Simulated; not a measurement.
Consider ZrS2.

Input

```
crystal:
  lattice:
    - [3.6299990406, -0.0544499856, -0.0544499856]
    - [-1.8621545911, 3.1708963776, -0.019930078]
    - [-0.08775, -0.08775, 5.85]
  atoms:
    - { symbol: Zr, position: [0.0, 0.0, 0.0] }
    - { symbol: S, position: [0.3333333333, 0.6666666667, 0.2492] }
    - { symbol: S, position: [0.6666666667, 0.3333333333, 0.7508] }
kpoints:
  mp_grid: { grid: [10, 10, 5] }
scf:
  occupations: { method: fermi_dirac, width: 0.01 }
hamiltonian:
  xc: pbesol
  pseudopotentials: { kind: paw }
output:
  forces: true
  stress: true
  eigenvalues: true
  efg: { contact_densities: true }
  write_density: true
  write_potential: true
  elf: true
  volumetric_format: npy
```

Launched as:

```sh
dft run input.yaml --threads 1 --pin off --max-ram 6144MiB --backend cpu --events-out ev --progress --plain --runs-dir out
```

Below, planes, directions and counts refer to the conventional cell (a = 3.58 Å, b = 3.63 Å, c = 5.85 Å, α = 88.29°, β = 87.64°, γ = 61.28°).

Space group P-1; changed on purpose from its base cell (equal xy, yz and zx shear strains of -3 %, PAW files); not relaxed (largest force 0.4 eV/Å).

Computed with an electronic-structure code, DFT, PBEsol, PAW with the program's default frozen-core files, scalar-relativistic.

Question: What can the converged valence pseudo-density and electron localisation function tell about the bonding?

Answer: Zr–S (2.58 Å): the density is about 0.42 e/Å³ at the midpoint; the ELF peaks at about 0.85 in the valence shell of S, 0.8 Å from its nucleus, and is about 0.40 at the midpoint.

Question: Does the calculation make it a metal, or give it a gap?

Answer: It is gapped, with a Kohn–Sham gap of 0.61 eV at the computed k-points (the band edges may lie off the mesh, which would make the gap smaller).

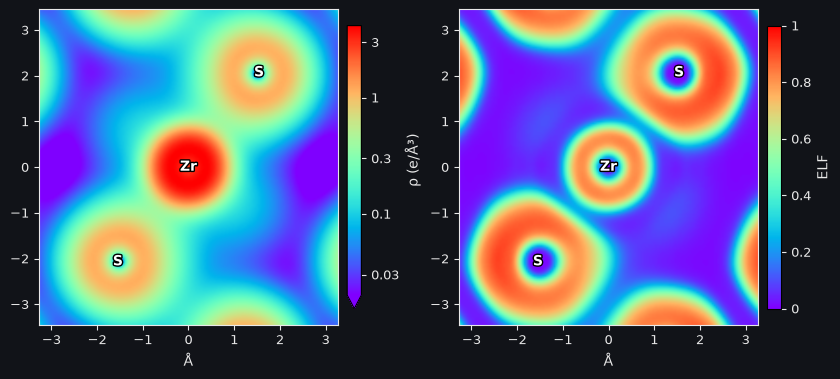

Computed valence pseudo-density and electron localisation function on the (11̄0) plane of the conventional cell, in this order. 

In a PAW calculation such maps are meaningful between the atoms, not at the nuclei.

Cost: the run behind this (3 atoms in its input) needed 11 s (wall time) on one thread of Intel Xeon 6975P-C (Granite Rapids), with a peak memory of 0.57 GiB. The host was shared, and the program was a development build.
